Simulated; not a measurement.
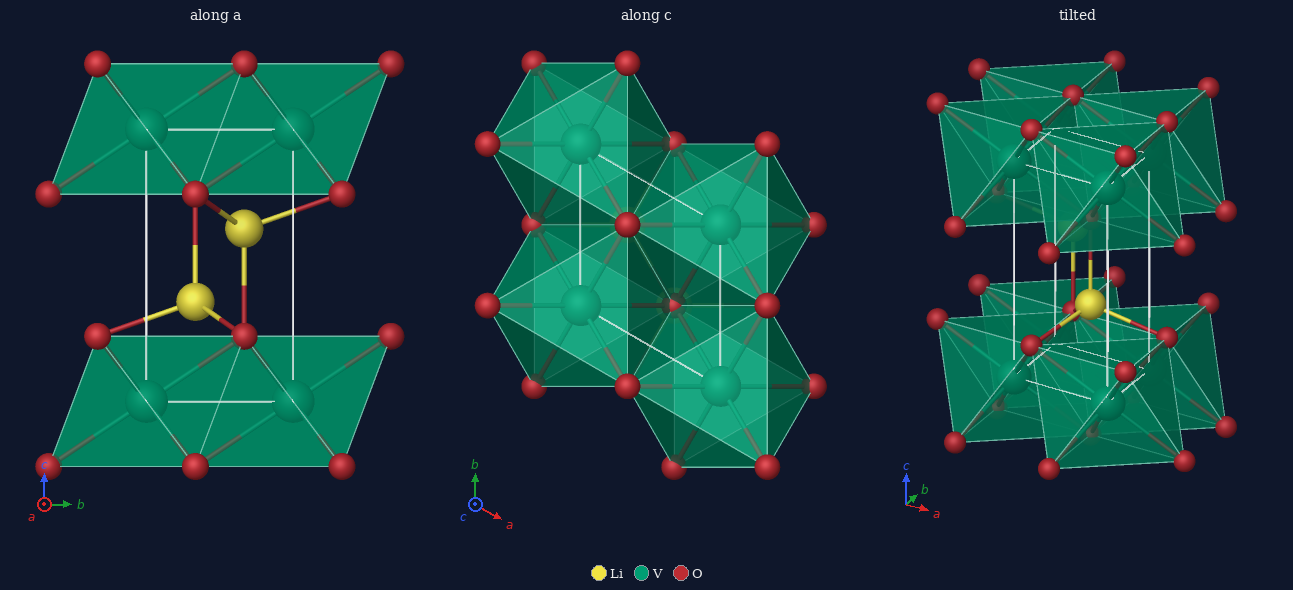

The figure gives a polyhedral picture of the atoms, viewed along the a axis, along the c axis and slightly off an axis. Atoms at the boundary of the conventional unit cell (the box) are drawn once for each face, edge or corner they touch. A few atoms beyond the faces are included.

The composition is Li$_{2}$VO$_{2}$.

Structure type?

CaAl₂Si₂ type.

Describe the environment of the Li atoms.

Four O in a tetrahedral arrangement. Some metal-metal contacts may not be counted.

What is V bonded to?

Six O in an octahedral arrangement. Some metal-metal contacts may not be counted.

What is the topology of the bonding, in broad terms?

With all bonds counted the structure is a three-dimensional framework. Leaving out the bonds to Li, what remains is VO2 layers parallel to (001).

Name the polyhedra and say how they connect.

The polyhedra are VO6 octahedra; they share edges.

Origin of the cell: a structure listed in the Materials Project. Earlier steps of the study may have refined or changed the cell and positions. It was run through an electronic-structure code as a DFT input.

Run time: the run behind this (5 atoms in its input, 2 SCF iterations) took 26 s of wall time on one thread (processor not recorded). Command: `dft run input.yaml --threads 1 --pin off --max-ram 2560MiB --backend cpu --events-out ev --progress --plain --runs-dir out`. The program was a development build.
